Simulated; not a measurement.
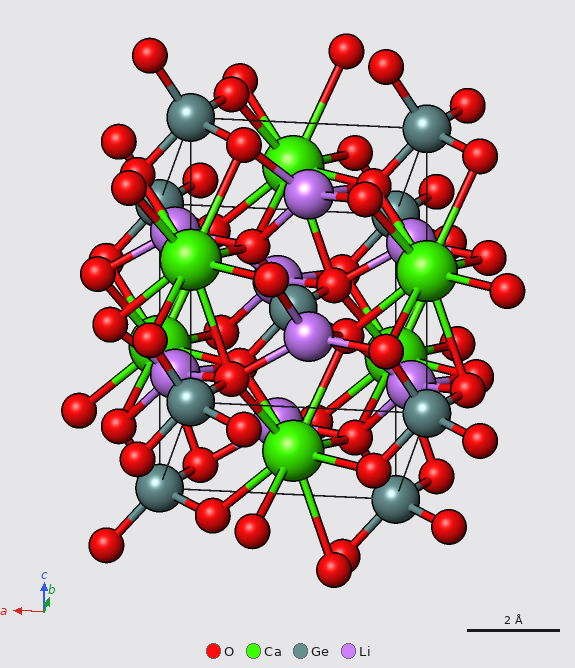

Shown here is a ball-and-stick view of the crystal, taken from a general direction. The frame is the conventional unit cell; atoms at its boundary are shown with their periodic copies. A few atoms beyond the faces are included.

Li$_{2}$CaGeO$_{4}$, space group I-42m (No. 121), a = 5.19 Å, b = 5.19 Å, c = 6.66 Å, α = 90.00°, β = 90.00°, γ = 90.00°.

Theory: DFT, PAW plane waves, PBE. Numerical settings: a basis cut at 420 eV, k-points about 0.24 Å⁻¹ apart, Fermi-Dirac smearing of 0.1 eV, no spin polarisation.

Question: Predict the gap.

Answer: An insulator at this level, with a gap of 4.28 eV on the k-mesh (the true edges may lie between mesh points, so the gap can be somewhat smaller).

Question: Under what pressure is the structure?

Answer: The computed pressure is 1.6 GPa (compressed: it would expand). The stress isn't hydrostatic: its largest component is 2.2 GPa in size.

Shown is a structure as deposited in the Crystallography Open Database, scaled to 102.8 % of the listed volume, as it stood before any relaxation. It was run through an electronic-structure code as a DFT input.

The run behind this (8 atoms in its input) took 57 s (wall time) on one thread (processor not recorded). The program was a development build.
